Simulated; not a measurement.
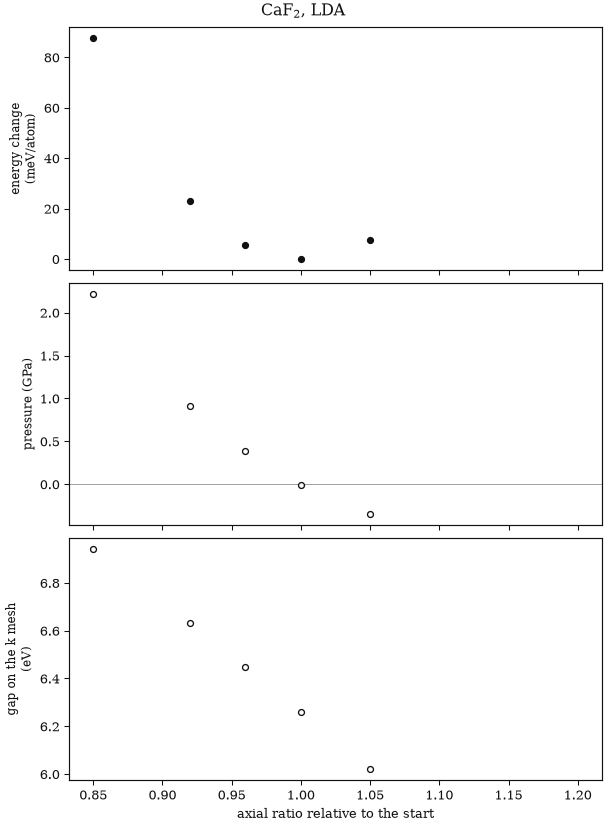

The picture above shows the energy change, pressure and gap on the k mesh against relative axial ratio for CaF₂, space group Pmc2_1 (No. 26).

Structure:
```
CELL_PARAMETERS angstrom
3.39099 0.00000 0.00000
0.00000 4.04540 0.00000
0.00000 0.00000 5.77515
ATOMIC_POSITIONS crystal
Ca 0.00000 0.14416 0.70220
Ca 0.00000 0.85584 0.20220
F 0.50000 0.09140 0.97979
F 0.00000 0.63299 0.85101
F 0.00000 0.36701 0.35101
F 0.50000 0.90860 0.47979
```

Calculation: deformation of a crystal at fixed volume, lengths along the axis scaled against those across it, fractional coordinates fixed, by plane-wave density functional theory with PAW datasets, free energies less that of the undisturbed cell, pressure positive in compression; scalar-relativistic. Level: LDA, no spin polarisation.

- wave cutoff: 420 eV
- k mesh: 8×6×6
- occupations: Gaussian
- smearing width: 0.05 eV
- k shift: (0, 0, 0) (mesh steps)
- start: relaxed
- path: axial
- axis direction: (0, 0, 1) (Cartesian unit vector)

The points at relative axial ratio 1.10 and 1.20 are left out of the plot. What values does the calculation give there?

| axial ratio relative to the start | energy change (meV/atom) | pressure (GPa) | gap on the k mesh (eV) |
| --- | --- | --- | --- |
| 1.10 | 29 | −0.563 | 5.780 |
| 1.20 | 106 | −0.714 | 5.300 |

Limits of the calculation: the atomic fractions, and in a volume scan the shape, are frozen while scaling, which makes layered, chain and framework solids too stiff.

Time and hardware: 7 of the runs behind this (LDA single point; inputs of 6 atoms) took 24 to 28 s of wall time each (median 26 s), on one thread of Intel Xeon at 2.5 GHz (Skylake/Cascade Lake). Launch command: `dft run input.yaml --threads 1 --pin off --max-ram 2560MiB --backend cpu --events-out ev --progress --plain --runs-dir out`. The hosts were shared, and the program was a development build.
